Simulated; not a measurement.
```yaml
crystal:
  lattice:
    - [5.38100, 0.00000, 0.00000]
    - [0.00000, 3.42800, 0.00000]
    - [0.00000, 0.00000, 5.81100]
  atoms:
    - { symbol: Ni, position: [0.99500, 0.75000, 0.19000] }
    - { symbol: Ni, position: [0.00500, 0.25000, 0.81000] }
    - { symbol: Ni, position: [0.50500, 0.25000, 0.69000] }
    - { symbol: Ni, position: [0.49500, 0.75000, 0.31000] }
    - { symbol: Ge, position: [0.81200, 0.75000, 0.58300] }
    - { symbol: Ge, position: [0.18800, 0.25000, 0.41700] }
    - { symbol: Ge, position: [0.68800, 0.25000, 0.08300] }
    - { symbol: Ge, position: [0.31200, 0.75000, 0.91700] }
```

Space group Pnma; spin-polarised.

Theory: DFT r2SCAN, scalar-relativistic, plane waves, PAW.

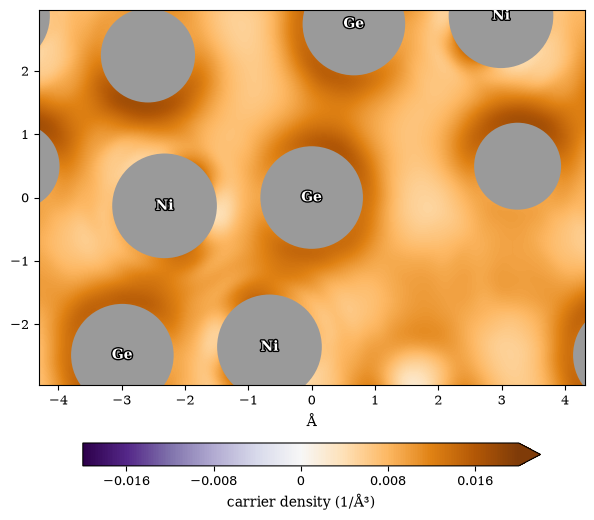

NiGe. Where the hole sits when 0.2 electron is taken from the 8-atom cell of the calculation (uniform compensating background, atoms fixed); the change of density for each carrier, counted positive where the carrier is: a map on the (111) plane of the conventional cell, with grey discs over the atomic cores. Cores are masked to 0.8 Å (Ni) and 0.8 Å (Ge).

The plotted fields are those of the smooth pseudo-waves, so they aren't physical inside the PAW spheres.

Where does the doped charge go?

Answer. Summed over atomic cells sized by the Bader volumes, the hole divides as Ge about 55 % and Ni about 45 %; these cells fill 45 % (Ni) and 55 % (Ge) of the volume, so no element is strongly preferred. Over the whole cell, outside the cores, it is densest at the edge of the masked core of Ge. The counter-flow of charge adds up to under 0.1 e for each carrier. These are shares of the net change, screening included; the states that take the carrier can be more concentrated.

Run times: 89 s (hole) and 2.4 min (base cell), on 2 threads of Intel(R) Xeon(R) 6975P-C (Granite Rapids) (shared host).
